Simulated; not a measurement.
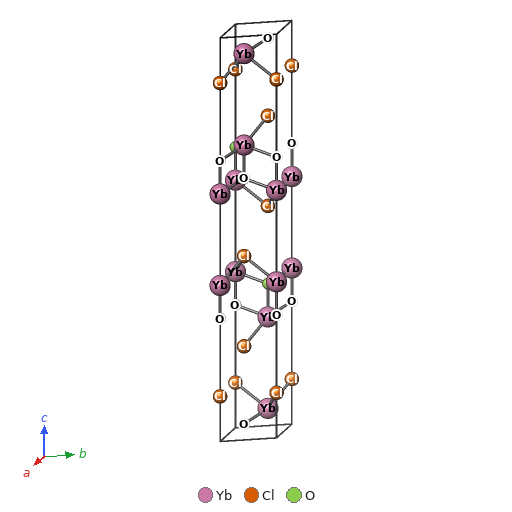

System: YbClO, space group R-3m (No. 166). The picture shows the conventional cell.

The given structure:
```yaml
crystal:
  lattice:
    - [1.94279, 1.12167, 9.24184]
    - [-1.94279, 1.12167, 9.24184]
    - [0.00000, -2.24334, 9.24184]
  atoms:
    - { symbol: Yb, position: [0.61332, 0.61332, 0.61332] }
    - { symbol: Yb, position: [0.38668, 0.38668, 0.38668] }
    - { symbol: Cl, position: [0.88824, 0.88824, 0.88824] }
    - { symbol: Cl, position: [0.11175, 0.11175, 0.11175] }
    - { symbol: O, position: [0.69569, 0.69569, 0.69569] }
    - { symbol: O, position: [0.30431, 0.30431, 0.30431] }
```

Calculation: plane-wave DFT, collinear spins; energies at scaled volumes of the given cell, shape and fractions fixed, counted from the fit's minimum, third-order Birch-Murnaghan fit. Level: PBE, collinear spin.

k mesh 8×8×8; occupations Fermi–Dirac; smearing width 0.05 eV; potentials built-in PAW; wave cutoff 420 eV; density cutoff 1680 eV.

Describe the result: the energy and pressure against volume. The volume takes the values 18.93, 19.33, 19.74, 20.14, 20.54, 20.95, 21.35 Å³/atom.

A third-order Birch–Murnaghan fit gives V0 = 19.14 Å³/atom, B0 = 81.3 GPa and B′ = 4.7. The energy is 0.58 meV/atom at volume 18.93 Å³/atom and 52.67 meV/atom at 21.35 Å³/atom; the lowest computed point is at volume 19.33 Å³/atom (0.50 meV/atom), and no other minimum shows. The pressure falls from 0.90 GPa at volume 18.93 Å³/atom to −6.88 GPa at 21.35 Å³/atom, and changes sign near 19.14 Å³/atom.

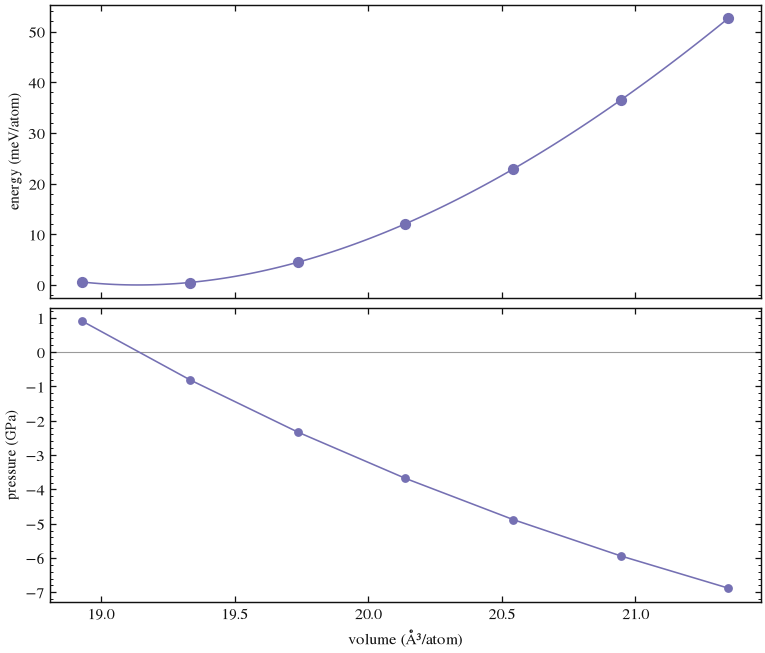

Caveats: the atomic fractions, and in a volume scan the shape, are frozen while scaling, which makes layered, chain and framework solids too stiff.

Timing: the PBE equation of state behind this (6 atoms in its input) needed 6.6 min of wall time on 2 threads of Arm Neoverse V1. The host was shared, and the program was a development build.
